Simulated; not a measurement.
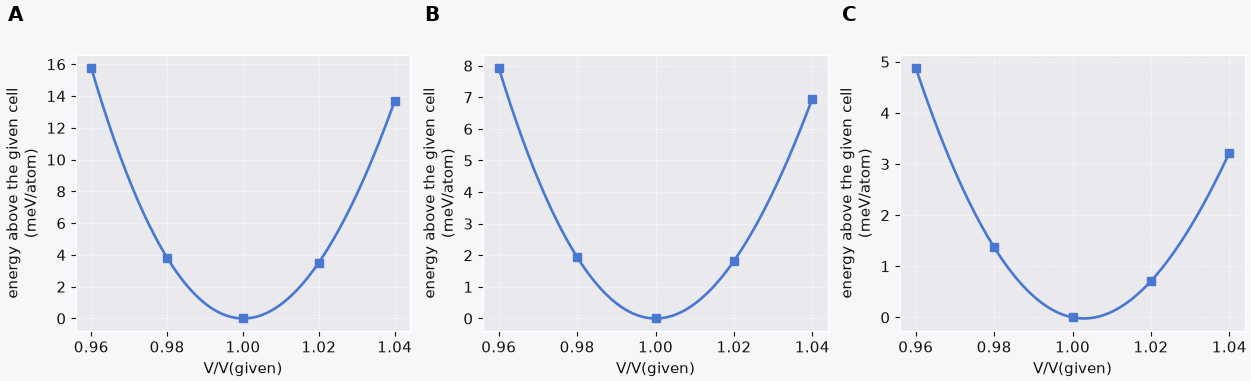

Each panel shows the energy above the given cell against V/V(given) for one of these solids: Nb₃Si, Pm-3m (No. 221), 17.1 Å³/atom; SrC₂, C2/c (No. 15), 20.4 Å³/atom; ZnO, P6_3mc (No. 186), 12.8 Å³/atom.

Calculation: plane-wave density functional theory, PAW datasets, Gaussian smearing 0.05 eV: equation of state, the given zero-pressure cell scaled in volume with shape and atoms relaxed (as far as symmetry leaves them free). Level: RPBE, no spin polarisation. The state reached is without moments.

> Which panel belongs to which solid?

A is Nb₃Si (energy above the given cell from 0.00 meV/atom to 15.77 meV/atom); B is ZnO (energy above the given cell from 0.00 meV/atom to 7.93 meV/atom); C is SrC₂ (energy above the given cell from 0.00 meV/atom to 4.88 meV/atom).

Run times: 15 of the runs behind this (inputs of 4 to 6 atoms) took 0.72 to 20 s of wall time each (median 2.9 s), on 4 threads of Arm Neoverse V1 or Arm Neoverse V2. The hosts were shared, so the times are rough. The program was a development build.
